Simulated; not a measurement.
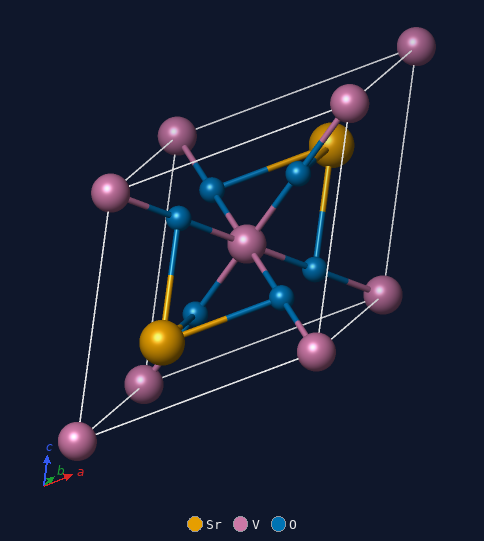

An orthographic ball-and-stick view of the structure, slightly off an axis. The parallelepiped is the simulation cell.

```yaml
crystal:
  lattice:
    - [3.80888, 3.80888, 0.00000]
    - [0.00000, 3.80888, 3.80888]
    - [3.80888, 0.00000, 3.80888]
  atoms:
    - { symbol: Sr, position: [0.25000, 0.25000, 0.25000] }
    - { symbol: Sr, position: [0.75000, 0.75000, 0.75000] }
    - { symbol: V, position: [0.00000, 0.00000, 0.00000] }
    - { symbol: V, position: [0.50000, 0.50000, 0.50000] }
    - { symbol: O, position: [0.25000, 0.75000, 0.25000] }
    - { symbol: O, position: [0.75000, 0.25000, 0.75000] }
    - { symbol: O, position: [0.25000, 0.25000, 0.75000] }
    - { symbol: O, position: [0.75000, 0.75000, 0.25000] }
    - { symbol: O, position: [0.25000, 0.75000, 0.75000] }
    - { symbol: O, position: [0.75000, 0.25000, 0.25000] }
```

The calculation used DFT, PAW plane waves, r2SCAN+U, with a cutoff energy of 500 eV, a 6×6×6 sampling of the Brillouin zone, cold smearing of 0.15 eV, U_eff = 4.83 eV on V d, collinear spins. The state is ferromagnetic.

### List the Bader charges.

Sr +1.62 e; V +2.32 e; O -1.31 e.

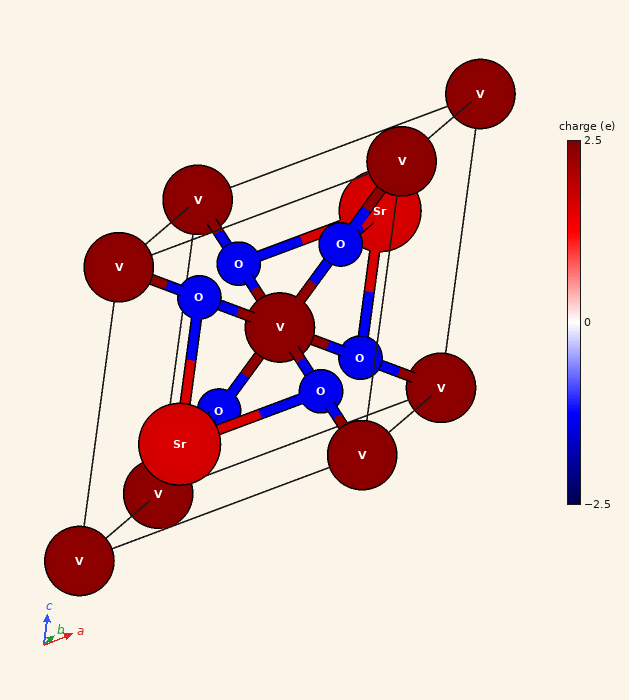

The atoms coloured by those charges.

Provenance: a structure as deposited in the Crystallography Open Database, scaled to 97.6 % of the listed volume; not relaxed. The program was used for an electronic-structure calculation on it.

At this level of theory the cell isn't at rest (compressed, at 10 GPa and forces up to 0.7 eV/Å), so its distances can differ from those at equilibrium, the more so the softer the solid, and its magnetic state may change on relaxation.

Run time: the run behind this (10 atoms in its input) took 6 min (wall time) on 2 threads (processor not recorded). The program was a development build.
